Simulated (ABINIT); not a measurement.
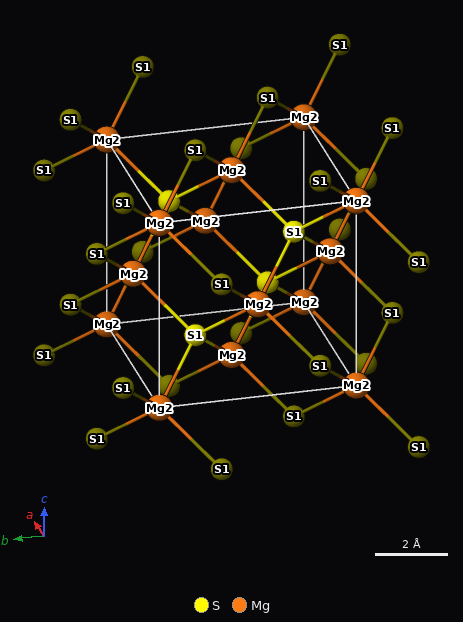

The structure as given in the input (ball-and-stick view of the cell 4 times as large as that of the calculation, set on its symmetry axes, seen at an oblique angle; neighbours outside the cell are drawn fainter; atoms are numbered from 1 in the order of the input). An atom can appear more than once, as a periodic image. Near neighbours in the periodic cell (some may lie outside the picture): S has 4 Mg at 2.45 Å; Mg has 4 S at 2.45 Å.

## Geometry relaxation of MgS (part 1 of 3)

The run: geometry relaxation of MgS (2 atoms in the cell). Method and program: Kohn-Sham DFT of a periodic cell, LDA, HGH LDA, no spin polarisation (ABINIT 10.8.3).

The structure derives from a Materials Project entry.

**Output**
```
.Version 10.8.3 of ABINIT
 Symmetries : space group F-4 3 m (#216); Bravais cF (face-center cubic)
================================================================================
 Values of the parameters that define the memory need of the present run
     intxc =       0    ionmov =       2      iscf =       7    lmnmax =       3
     lnmax =       3     mgfft =      40  mpssoang =       2    mqgrid =    3001
     natom =       2  nloc_mem =       1    nspden =       1   nspinor =       1
    nsppol =       1      nsym =      24    n1xccc =       0    ntypat =       2
    occopt =       3   xclevel =       1
       mpw =        2761          nfft =       64000          nkpt =          16
================================================================================
================================================================================

--------------------------------------------------------------------------------
------------- Echo of variables that govern the present computation ------------
--------------------------------------------------------------------------------
 -outvars: echo values of preprocessed input variables --------
            acell      1.0000000000E+00  1.0000000000E+00  1.0000000000E+00 Bohr
              amu      3.20660000E+01  2.43050000E+01
          chkprim           0
      chksymtnons           0
          dilatmx      1.08000000E+00
             ecut      2.80000000E+01 Hartree
           ecutsm      5.00000000E-01 Hartree
           ionmov           2
              ixc           7
         kptrlatt        6    0    0      0    6    0      0    0    6
          kptrlen      4.54286773E+01
            natom           2
            nband           8
            ngfft          40      40      40
             nkpt          16
            nstep          80
             nsym          24
            ntime          50
           ntypat           2
           occopt           3
          optcell           2
           prtden           0
        prtebands           0
           prteig           0
            prtwf           0
            rprim      0.0000000000E+00  5.3538209666E+00  5.3538209666E+00
                       5.3538209666E+00  0.0000000000E+00  5.3538209666E+00
                       5.3538209666E+00  5.3538209666E+00  0.0000000000E+00
          spgroup         216
           tolmxf      2.00000000E-05
           tolsym      1.00000000E-06
           tolvrs      1.00000000E-12
           tsmear      1.83747000E-03 Hartree
            typat      1  2
           xangst      1.4165600224E+00  1.4165600224E+00  1.4165600224E+00
                       0.0000000000E+00  0.0000000000E+00  0.0000000000E+00
            xcart      2.6769104833E+00  2.6769104833E+00  2.6769104833E+00
                       0.0000000000E+00  0.0000000000E+00  0.0000000000E+00
             xred      2.5000000000E-01  2.5000000000E-01  2.5000000000E-01
                       0.0000000000E+00  0.0000000000E+00  0.0000000000E+00
            znucl       16.00000   12.00000

================================================================================

 chkinp: Checking input parameters for consistency.

================================================================================
== DATASET  1 ==================================================================

--- !DatasetInfo
iteration_state: {dtset: 1, }
dimensions: {natom: 2, nkpt: 16, mband: 8, nsppol: 1, nspinor: 1, nspden: 1, mpw: 2761, }
cutoff_energies: {ecut:  28.0, pawecutdg:  -1.0, }
electrons: {nelect:   8.00000000E+00, charge:   0.00000000E+00, occopt:   3.00000000E+00, tsmear:   1.83747000E-03, }
meta: {optdriver: 0, ionmov: 2, optcell: 2, iscf: 7, paral_kgb: 0, }
...

 Exchange-correlation functional for the present dataset will be:
  LDA: Perdew-Wang 92 LSD fit to Ceperley-Alder data - ixc=7
  J.P.Perdew and Y.Wang, PRB 45, 13244 (1992)

 Real(R)+Recip(G) space primitive vectors, cartesian coordinates (Bohr,Bohr^-1):
 R(1)=  0.0000000  5.3538210  5.3538210  G(1)= -0.0933912  0.0933912  0.0933912
 R(2)=  5.3538210  0.0000000  5.3538210  G(2)=  0.0933912 -0.0933912  0.0933912
 R(3)=  5.3538210  5.3538210  0.0000000  G(3)=  0.0933912  0.0933912 -0.0933912
 Unit cell volume ucvol=  3.0691741E+02 bohr^3
 Angles (23,13,12)=  6.00000000E+01  6.00000000E+01  6.00000000E+01 degrees

 getcut: wavevector=  0.0000  0.0000  0.0000  ngfft=  40  40  40
         ecut(hartree)=     32.659   => boxcut(ratio)=   2.05359

--- Pseudopotential description ------------------------------------------------
- pspini: atom type   1  psp file is ./S.hgh
  16.00000   6.00000     10605                znucl, zion, pspdat
    3    1    1    0      2001   0.00000      pspcod,pspxc,lmax,lloc,mmax,r2well

 pspatm : COMMENT -
  the projectors are not normalized,
  so that the KB energies are not consistent with
  definition in PRB44, 8503 (1991).
  However, this does not influence the results obtained hereafter.

- pspini: atom type   2  psp file is ./Mg.hgh
  12.00000   2.00000     10605                znucl, zion, pspdat
    3    1    1    0      2001   0.00000      pspcod,pspxc,lmax,lloc,mmax,r2well

 pspatm : COMMENT -
  the projectors are not normalized,
  so that the KB energies are not consistent with
  definition in PRB44, 8503 (1991).
  However, this does not influence the results obtained hereafter.

  -6.52140608E+01                                ecore*ucvol(ha*bohr**3)
--------------------------------------------------------------------------------

================================================================================

=== [ionmov= 2] Broyden-Fletcher-Goldfarb-Shanno method (forces)
================================================================================

--- Iteration: ( 1/50) Internal Cycle: (1/1)
--------------------------------------------------------------------------------

---SELF-CONSISTENT-FIELD CONVERGENCE--------------------------------------------

--- !BeginCycle
iteration_state: {dtset: 1, itime: 1, icycle: 1, }
solver: {iscf: 7, nstep: 80, nline: 4, wfoptalg: 0, }
tolerances: {tolvrs: 1.00E-12, }
...

     iter   Etot(hartree)      deltaE(h)  residm     vres2
 ETOT  1  -11.154627977848    -1.115E+01 2.586E-02 5.356E+02
 ETOT  2  -11.239319532995    -8.469E-02 2.055E-03 3.181E+01
 ETOT  3  -11.245368764677    -6.049E-03 2.104E-04 1.574E+00
 ETOT  4  -11.245506310980    -1.375E-04 4.397E-04 3.104E-02
 ETOT  5  -11.245508060973    -1.750E-06 5.242E-06 1.304E-03
 ETOT  6  -11.245508156026    -9.505E-08 4.791E-05 2.073E-05
 ETOT  7  -11.245508158264    -2.238E-09 8.399E-07 2.942E-07
 ETOT  8  -11.245508158275    -1.145E-11 7.642E-06 9.743E-09
 ETOT  9  -11.245508158276    -8.313E-13 1.241E-07 2.210E-10
 ETOT 10  -11.245508158276     2.398E-13 1.078E-06 5.962E-13

 At SCF step   10       vres2   =  5.96E-13 < tolvrs=  1.00E-12 =>converged.

 Cartesian components of stress tensor (hartree/bohr^3)
  sigma(1 1)=  1.01041702E-04  sigma(3 2)=  0.00000000E+00
  sigma(2 2)=  1.01041702E-04  sigma(3 1)=  0.00000000E+00
  sigma(3 3)=  1.01041702E-04  sigma(2 1)=  0.00000000E+00

--- !ResultsGS
iteration_state: {dtset: 1, itime: 1, icycle: 1, }
comment   : Summary of ground state results
lattice_vectors:
- [  0.0000000,   5.3538210,   5.3538210, ]
- [  5.3538210,   0.0000000,   5.3538210, ]
- [  5.3538210,   5.3538210,   0.0000000, ]
lattice_lengths: [   7.57145,    7.57145,    7.57145, ]
lattice_angles: [ 60.000,  60.000,  60.000, ] # degrees, (23, 13, 12)
lattice_volume:   3.0691741E+02
convergence: {deltae:  2.398E-13, res2:  5.962E-13, residm:  1.078E-06, diffor: null, }
etotal    :  -1.12455082E+01
entropy   :   0.00000000E+00
fermie    :   1.54863480E-01
cartesian_stress_tensor: # hartree/bohr^3
- [  1.01041702E-04,   0.00000000E+00,   0.00000000E+00, ]
- [  0.00000000E+00,   1.01041702E-04,   0.00000000E+00, ]
- [  0.00000000E+00,   0.00000000E+00,   1.01041702E-04, ]
pressure_GPa:  -2.9727E+00
xred      :
- [  2.5000E-01,   2.5000E-01,   2.5000E-01,  S]
- [  0.0000E+00,   0.0000E+00,   0.0000E+00, Mg]
cartesian_forces: # hartree/bohr
- [ -0.00000000E+00,  -0.00000000E+00,  -0.00000000E+00, ]
- [ -0.00000000E+00,  -0.00000000E+00,  -0.00000000E+00, ]
force_length_stats: {min:   0.00000000E+00, max:   0.00000000E+00, mean:   0.00000000E+00, }
...

 Integrated electronic density in atomic spheres:
 ------------------------------------------------
 Atom  Sphere_radius  Integrated_density
    1        2.00000          3.94823718
    2        2.00000          0.35255207

---OUTPUT-----------------------------------------------------------------------

 Cartesian coordinates (xcart) [bohr]
  2.67691048330000E+00  2.67691048330000E+00  2.67691048330000E+00
  0.00000000000000E+00  0.00000000000000E+00  0.00000000000000E+00
 Reduced coordinates (xred)
  2.50000000000000E-01  2.50000000000000E-01  2.50000000000000E-01
  0.00000000000000E+00  0.00000000000000E+00  0.00000000000000E+00
 Cartesian forces (fcart) [Ha/bohr]; max,rms= 0.00000E+00 0.00000E+00 (free atoms)
 -0.00000000000000E+00 -0.00000000000000E+00 -0.00000000000000E+00
 -0.00000000000000E+00 -0.00000000000000E+00 -0.00000000000000E+00
 Gradient of E wrt nuclear positions in reduced coordinates (gred)
  0.00000000000000E+00  0.00000000000000E+00  0.00000000000000E+00
  0.00000000000000E+00  0.00000000000000E+00  0.00000000000000E+00
 Scale of Primitive Cell (acell) [bohr]
  1.00000000000000E+00  1.00000000000000E+00  1.00000000000000E+00
 Real space primitive translations (rprimd) [bohr]
  0.00000000000000E+00  5.35382096660000E+00  5.35382096660000E+00
  5.35382096660000E+00  0.00000000000000E+00  5.35382096660000E+00
  5.35382096660000E+00  5.35382096660000E+00  0.00000000000000E+00
 Unitary Cell Volume (ucvol) [Bohr^3]=  3.06917412463744E+02
 Angles (23,13,12)= [degrees]
  6.00000000000000E+01  6.00000000000000E+01  6.00000000000000E+01
 Lengths [Bohr]
  7.57144622148315E+00  7.57144622148315E+00  7.57144622148315E+00
 Stress tensor in cartesian coordinates (strten) [Ha/bohr^3]
  1.01041701863049E-04  0.00000000000000E+00  0.00000000000000E+00
  0.00000000000000E+00  1.01041701863049E-04  0.00000000000000E+00
  0.00000000000000E+00  0.00000000000000E+00  1.01041701863049E-04
 Total energy (etotal) [Ha]= -1.12455081582756E+01

--- Iteration: ( 2/50) Internal Cycle: (1/1)
--------------------------------------------------------------------------------

---SELF-CONSISTENT-FIELD CONVERGENCE--------------------------------------------

--- !BeginCycle
iteration_state: {dtset: 1, itime: 2, icycle: 1, }
solver: {iscf: 7, nstep: 80, nline: 4, wfoptalg: 0, }
tolerances: {tolvrs: 1.00E-12, }
...

     iter   Etot(hartree)      deltaE(h)  residm     vres2
 ETOT  1  -11.245650402659    -1.125E+01 6.496E-04 8.171E-01
 ETOT  2  -11.245759513017    -1.091E-04 1.160E-07 4.670E-02
 ETOT  3  -11.245768284149    -8.771E-06 3.066E-07 3.756E-03
 ETOT  4  -11.245768577161    -2.930E-07 1.912E-08 4.962E-05
 ETOT  5  -11.245768578884    -1.723E-09 3.089E-09 6.305E-07
 ETOT  6  -11.245768578905    -2.196E-11 2.051E-10 5.425E-09
 ETOT  7  -11.245768578906    -5.151E-13 7.701E-11 3.023E-10
 ETOT  8  -11.245768578906     3.553E-13 5.701E-12 1.187E-11
 ETOT  9  -11.245768578906    -9.592E-14 2.374E-12 2.823E-14

 At SCF step    9       vres2   =  2.82E-14 < tolvrs=  1.00E-12 =>converged.

 Cartesian components of stress tensor (hartree/bohr^3)
  sigma(1 1)=  8.61603097E-05  sigma(3 2)=  0.00000000E+00
  sigma(2 2)=  8.61603097E-05  sigma(3 1)=  0.00000000E+00
  sigma(3 3)=  8.61603097E-05  sigma(2 1)=  0.00000000E+00

--- !ResultsGS
iteration_state: {dtset: 1, itime: 2, icycle: 1, }
comment   : Summary of ground state results
lattice_vectors:
- [  0.0000000,   5.3375922,   5.3375922, ]
- [  5.3375922,   0.0000000,   5.3375922, ]
- [  5.3375922,   5.3375922,   0.0000000, ]
lattice_lengths: [   7.54850,    7.54850,    7.54850, ]
lattice_angles: [ 60.000,  60.000,  60.000, ] # degrees, (23, 13, 12)
lattice_volume:   3.0413483E+02
convergence: {deltae: -9.592E-14, res2:  2.823E-14, residm:  2.374E-12, diffor: null, }
etotal    :  -1.12457686E+01
entropy   :   0.00000000E+00
fermie    :   1.58464527E-01
cartesian_stress_tensor: # hartree/bohr^3
- [  8.61603097E-05,   0.00000000E+00,   0.00000000E+00, ]
- [  0.00000000E+00,   8.61603097E-05,   0.00000000E+00, ]
- [  0.00000000E+00,   0.00000000E+00,   8.61603097E-05, ]
pressure_GPa:  -2.5349E+00
xred      :
- [  2.5000E-01,   2.5000E-01,   2.5000E-01,  S]
- [  0.0000E+00,   0.0000E+00,   0.0000E+00, Mg]
cartesian_forces: # hartree/bohr
- [ -0.00000000E+00,  -0.00000000E+00,  -0.00000000E+00, ]
- [ -0.00000000E+00,  -0.00000000E+00,  -0.00000000E+00, ]
force_length_stats: {min:   0.00000000E+00, max:   0.00000000E+00, mean:   0.00000000E+00, }
...

 Integrated electronic density in atomic spheres:
 ------------------------------------------------
 Atom  Sphere_radius  Integrated_density
    1        2.00000          3.94772502
    2        2.00000          0.35621734

---OUTPUT-----------------------------------------------------------------------

 Cartesian coordinates (xcart) [bohr]
  2.66879609557097E+00  2.66879609557097E+00  2.66879609557097E+00
  0.00000000000000E+00  0.00000000000000E+00  0.00000000000000E+00
 Reduced coordinates (xred)
  2.50000000000000E-01  2.50000000000000E-01  2.50000000000000E-01
  0.00000000000000E+00  0.00000000000000E+00  0.00000000000000E+00
 Cartesian forces (fcart) [Ha/bohr]; max,rms= 0.00000E+00 0.00000E+00 (free atoms)
 -0.00000000000000E+00 -0.00000000000000E+00 -0.00000000000000E+00
 -0.00000000000000E+00 -0.00000000000000E+00 -0.00000000000000E+00
 Gradient of E wrt nuclear positions in reduced coordinates (gred)
  0.00000000000000E+00  0.00000000000000E+00  0.00000000000000E+00
  0.00000000000000E+00  0.00000000000000E+00  0.00000000000000E+00
 Scale of Primitive Cell (acell) [bohr]
  7.54849526712966E+00  7.54849526712966E+00  7.54849526712966E+00
 Real space primitive translations (rprimd) [bohr]
  0.00000000000000E+00  5.33759219114194E+00  5.33759219114194E+00
  5.33759219114194E+00  0.00000000000000E+00  5.33759219114194E+00
  5.33759219114194E+00  5.33759219114194E+00  0.00000000000000E+00
 Unitary Cell Volume (ucvol) [Bohr^3]=  3.04134833039738E+02
 Angles (23,13,12)= [degrees]
  6.00000000000000E+01  6.00000000000000E+01  6.00000000000000E+01
 Lengths [Bohr]
  7.54849526712966E+00  7.54849526712966E+00  7.54849526712966E+00
 Stress tensor in cartesian coordinates (strten) [Ha/bohr^3]
  8.61603097003115E-05  0.00000000000000E+00  0.00000000000000E+00
  0.00000000000000E+00  8.61603097003117E-05  0.00000000000000E+00
  0.00000000000000E+00  0.00000000000000E+00  8.61603097003115E-05
 Total energy (etotal) [Ha]= -1.12457685789057E+01

 Difference of energy with previous step (new-old):
           Absolute (Ha)=-2.60421E-04
           Relative     =-2.31575E-05

--- Iteration: ( 3/50) Internal Cycle: (1/1)
--------------------------------------------------------------------------------

---SELF-CONSISTENT-FIELD CONVERGENCE--------------------------------------------

--- !BeginCycle
iteration_state: {dtset: 1, itime: 3, icycle: 1, }
solver: {iscf: 7, nstep: 80, nline: 4, wfoptalg: 0, }
tolerances: {tolvrs: 1.00E-12, }
...

     iter   Etot(hartree)      deltaE(h)  residm     vres2
 ETOT  1  -11.243262900250    -1.124E+01 3.529E-04 2.254E+01
 ETOT  2  -11.246176506913    -2.914E-03 4.471E-06 1.142E+00
 ETOT  3  -11.246380737350    -2.042E-04 7.638E-06 9.680E-02
 ETOT  4  -11.246388099333    -7.362E-06 5.088E-07 1.124E-03
 ETOT  5  -11.246388140823    -4.149E-08 8.339E-08 1.425E-05
 ETOT  6  -11.246388141304    -4.807E-10 1.534E-08 2.217E-07
 ETOT  7  -11.246388141320    -1.612E-11 2.456E-09 9.156E-09
 ETOT  8  -11.246388141321    -1.226E-12 5.822E-10 2.032E-10
 ETOT  9  -11.246388141320     9.290E-13 8.380E-11 4.513E-13

 At SCF step    9       vres2   =  4.51E-13 < tolvrs=  1.00E-12 =>converged.

 Cartesian components of stress tensor (hartree/bohr^3)
  sigma(1 1)= -6.33907247E-06  sigma(3 2)=  0.00000000E+00
  sigma(2 2)= -6.33907247E-06  sigma(3 1)=  0.00000000E+00
  sigma(3 3)= -6.33907247E-06  sigma(2 1)=  0.00000000E+00
```

Time and hardware: the LDA cell relaxation behind this (2 atoms in its input) took 30 s of wall time on one thread of Arm Neoverse V2. The command was `abinit run.abi > log 2>&1`. The host was shared, so the time is rough.
